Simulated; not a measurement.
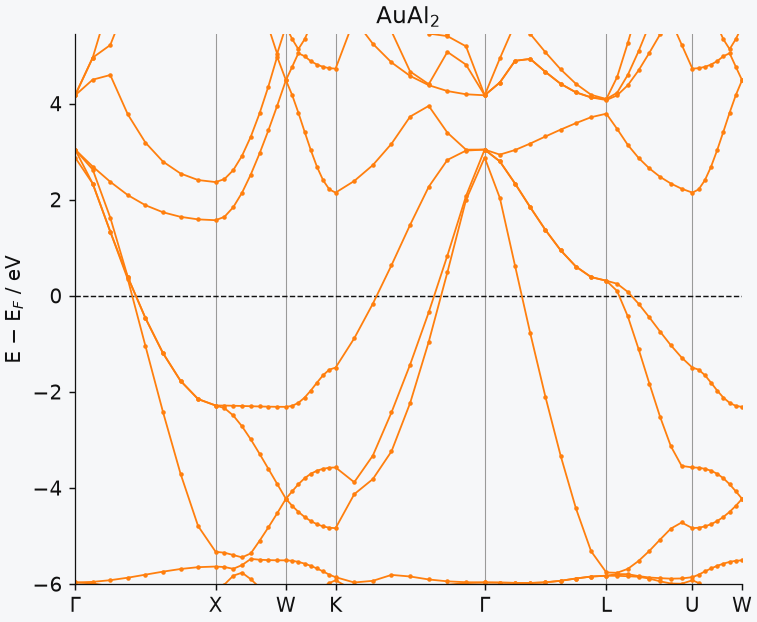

Band structure. Energies are counted from the Fermi level. The path runs straight from each named point to the next.

Structure: fluorite-type AuAl2, space group Fm-3m (No. 225), 3 atoms in the primitive cell; cubic a = 6.000 Å.

Computed with an electronic-structure code: r2SCAN, all-electron LAPW, no spin polarisation, no spin-orbit coupling, 8×8×8 k mesh, Fermi-Dirac smearing of 0.05 eV.

> Metal, semiconductor or insulator?

A metal: 3 bands cross the Fermi level along this path.

> Which levels at W lie nearest to the Fermi level?

At W the nearest levels lie 2.31 eV below and 4.49 eV above the Fermi level.

> On which lines of the path do bands cross the Fermi level?

Bands cross the Fermi level on Γ–X, K–Γ, Γ–L and L–U, and not on X–W, W–K and U–W.

Spin-orbit coupling is left out, which matters for Au. Bands are joined in order of energy, so crossings between the computed points show as kinks or gaps.

Time and hardware: the r2SCAN band structure behind this (3 atoms in its input) took 10 s on 2 threads of Arm Neoverse V2, with a peak memory of 0.42 GiB. The host was shared with other jobs. The program was a development build.
